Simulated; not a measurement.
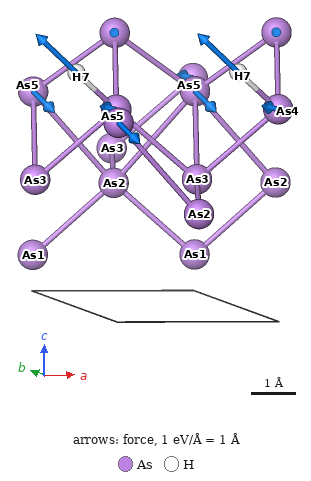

Starting geometry of a slab of composition As₆H (cut from the Cmce phase) with the computed forces as blue arrows. The picture is a ball-and-stick view of the cell of the calculation, outlined in the plane, without the vacuum, seen slightly off an axis.

Case: H put at a bridge As-As site. The slab is the (0 0 1) face of As with H on it. 3 atoms are held fixed.

Method: DFT PBEsol, scalar-relativistic, plane waves, PAW. (plane-wave cutoff 420 eV; k-point mesh 8 × 6 × 1; occupations gaussian; smearing width 0.1 eV; no spin polarisation; dipole correction; atoms relaxed in a fixed cell; force threshold 0.03 eV/Å; at most 70 steps)

> Is this structure relaxed? If not, where do the atoms go?

It isn't relaxed: the largest force vector, on the H atom, is 1.35 eV/Å. The final displacements follow the starting forces only in part (cosine between the two patterns 0.57). After 10 accepted moves (11 points after the start) the energy has fallen by 0.484 eV per cell of the calculation. The largest force component left free by the constraints goes from 0.95 to 0.013 eV/Å. The line search rejected the trial step at point 9 of the run, counted from 0. The H atom moves most: 1.07 Å at 72° to the normal (+c side). By element the largest moves are H 1.07 Å, As 0.84 Å. The lattice vectors keep their values. Some distances before and after: As–As 2.538 → 3.362 Å, As–As 2.963 → 3.205 Å, As–As 2.926 → 2.712 Å, As–As 2.961 → 2.896 Å. Bond angles that change, for instance: As–As–H 61.3° → 90.8°, As–As–As 108.2° → 92.1°, As–As–As 141.9° → 152.6°.

Limits of the set-up: the periodic images lie only 3.7 Å apart, so the values are limited by the cell's size.

The PBEsol relaxation behind this (7 atoms in its input) took 12 min of wall time on one thread of AMD EPYC 7R43 (Zen 3), with a peak memory of 0.96 GiB. Command: `dft run input.yaml --threads 1 --pin off --max-ram 3072MiB --backend cpu --events-out ev --progress --plain --runs-dir out`. The host was shared, so the time is rough. The program was a development build.
